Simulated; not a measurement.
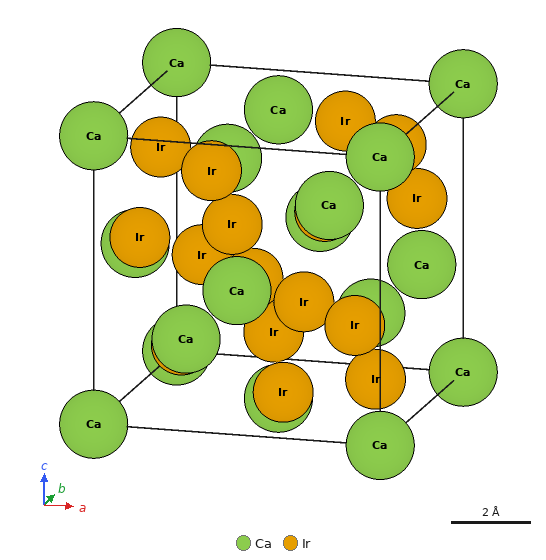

Drawn in the spheres-only manner and seen slightly off an axis. Thin lines show the conventional unit cell, with boundary atoms drawn in all their periodic places. Cell: a = 7.58 Å, b = 7.58 Å, c = 7.58 Å, α = 90.00°, β = 90.00°, γ = 90.00°.

Origin of the cell: a structure listed in the Materials Project. Earlier steps of the study may have refined or changed the cell and positions. It went into a calculation with the program.

Q: Notes on the structure:

A: The compound is CaIr₂. It belongs to space group Fd-3m (No. 227) and has a face-centred cubic lattice. Type of structure: cubic Laves phase (C15, MgCu₂ type). It has 24 atoms to the cell (8 Ca, 16 Ir). Each Ca has twelve Ir and four Ca (about 3.1 Å to Ir, 3.3 Å to Ca). Around each Ir lie six Ca and six Ir (about 3.1 Å to Ca, 2.7 Å to Ir).

Results below were computed with DFT PBE, scalar-relativistic, plane waves, PAW; the settings were 420 eV cutoff, k-points about 0.18 Å⁻¹ apart, Gaussian smearing of 0.1 eV, no spin polarisation.

Q: Predict the gap.

A: A metal: bands cross the Fermi level.

Q: Estimate the Bader charges.

A: Ca +1.33 e; Ir -0.66 e.

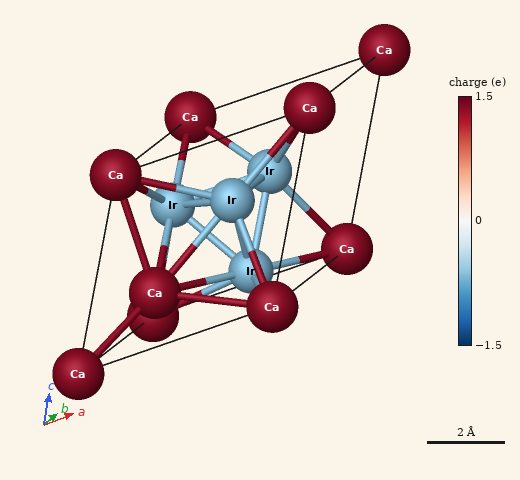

The atoms coloured by those charges. The run's cell of 6 atoms is drawn, so axes and origin can differ from the first picture.

Q: Is the structure relaxed at this level of theory?

A: Yes. All forces vanish to within 0.01 eV/Å. The pressure is 0.0 GPa, close to zero.

Cost: the PBE single point behind this (6 atoms in its input) took 23 s of wall time on 2 threads of Intel Xeon 6975P-C (Granite Rapids), with a peak memory of 0.64 GiB. Command: `dft run input.yaml --threads 2 --pin off --max-ram 5120MiB --backend cpu --events-out ev --progress --plain --runs-dir out`. The host was shared, and the program was a development build.
